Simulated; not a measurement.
One cell, run at 5 values of the smearing width.
The run: CoSn$_{2}$ (I4/mcm, 6 atoms in the cell), by the program, DFT PBE, scalar-relativistic, plane waves, PAW; cutoff 420 eV, 4×4×4 k-mesh, no spin polarisation, Gaussian smearing.
ΔE is the free energy less its value at the smallest setting, 0.01 eV.
Dashed lines or grey bands mark the tolerance: 1 meV/atom and 0.1 GPa.
On logarithmic panels, open markers lie below the reference value and filled ones above.
The atoms sit off their equilibrium sites.
Values: 0.4 eV, 0.2 eV, 0.1 eV, 0.05 eV and 0.01 eV.

Q: How do the results converge (to 1 meV/atom and 0.1 GPa)?

A: The free energy is within 1 meV/atom of the smallest setting's value from 0.05 eV down. It is off by 26 meV/atom at 0.4 eV, 6.9 meV/atom at 0.2 eV and 1.9 meV/atom at 0.1 eV (always below it). The pressure is within 0.1 GPa of the smallest setting's value from 0.2 eV down. The last step is larger than the one before, though, so the scan doesn't yet show a settled value. It is 1.53 GPa at 0.4 eV and 1.24 GPa at 0.01 eV. The free energy falls with the width because it holds the −TS term of the fractional occupations.

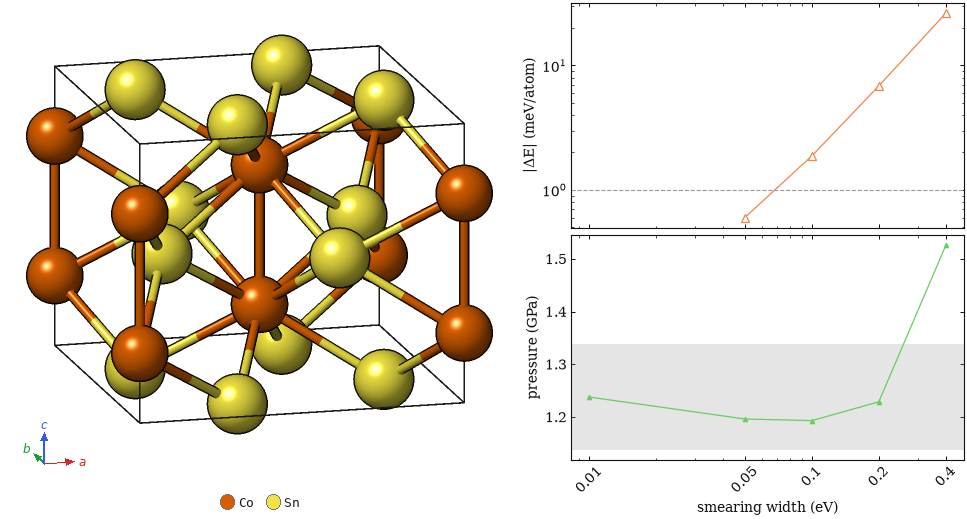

Beside the plot: the structure in its conventional cell.

Time and hardware: 5 timed runs behind this (PBE single point; inputs of 6 atoms) needed 1.7 to 2.1 s of wall time each (median 1.9 s), on one thread of AMD EPYC 9R45 (Zen 5). Launch command: `dft run input.yaml --threads 1 --pin off --max-ram 2560MiB --backend cpu --events-out ev --progress --plain --runs-dir out`. The hosts were shared with other jobs. The program was a development build.
